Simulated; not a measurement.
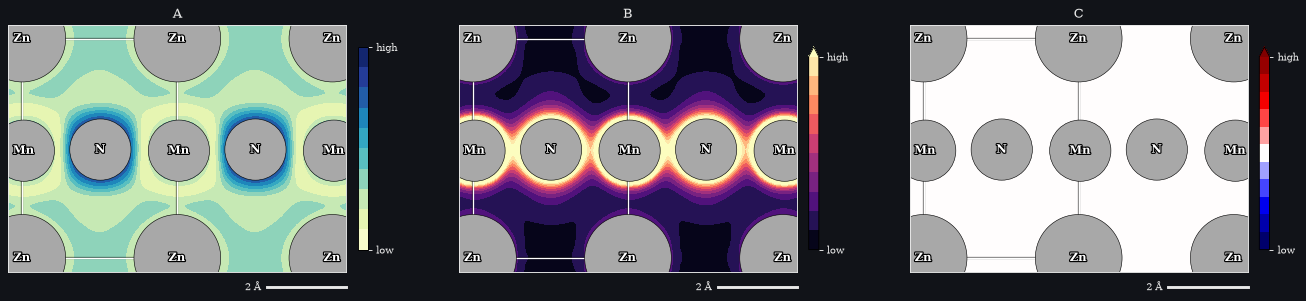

Mn3ZnN: 3 fields on the (011̄) plane of the conventional cell, with unlabelled colour scales. Grey discs cover the atomic cores.

Space group P1; changed on purpose from its base cell (atoms moved at random by about 0.05 A); not relaxed (largest force 0.6 eV/Å); computed pressure about −5 GPa in this cell; the SCF solution may not be the lowest one; the program warned that another magnetic order may lie lower; spin-polarised.

Theory: Kohn-Sham DFT of a periodic cell, PBE, built-in PAW.

```cif
data_structure
_symmetry_space_group_name_H-M 'P 1'
_symmetry_Int_Tables_number 1
_cell_length_a 3.9020
_cell_length_b 3.9020
_cell_length_c 3.9020
_cell_angle_alpha 90.000
_cell_angle_beta 90.000
_cell_angle_gamma 90.000
_cell_volume 59.41
loop_
_atom_site_label
_atom_site_type_symbol
_atom_site_fract_x
_atom_site_fract_y
_atom_site_fract_z
_atom_site_occupancy
Zn1 Zn 0.99681 0.00316 0.01310 1
Mn1 Mn 0.49174 0.50193 0.00227 1
Mn2 Mn 0.50519 0.99674 0.50450 1
Mn3 Mn 0.00700 0.50063 0.49353 1
N1 N 0.50057 0.50057 0.50368 1
```

Match the panels to the quantities (electron localisation function, spin density and valence pseudo-density).

Answer. Panel A: electron localisation function. Panel B: valence pseudo-density. Panel C: spin density (confined to the magnetic sites and close to zero elsewhere). From the grid: Mn–N (1.93 Å): ρ is about 0.76 e/Å³ halfway; the ELF peaks at about 0.80 in the valence shell of N, 0.6 Å from its nucleus, and is about 0.25 at the midpoint (no shared electron pair shows on this line). Mn–Zn (2.70 Å): the density is about 0.23 e/Å³ at the midpoint; the ELF is about 0.30 at the midpoint: no localised pair shows between them.

Time and hardware: the PBE single point behind this (5 atoms in its input) needed 76 s (wall time) on 2 threads of Intel Xeon 6975P-C (Granite Rapids), with a peak memory of 0.97 GiB. The command was `dft run input.yaml --threads 2 --pin off --max-ram 5120MiB --backend cpu --events-out ev --progress --plain --runs-dir out`. The host was shared, so the time is rough. The program was a development build.
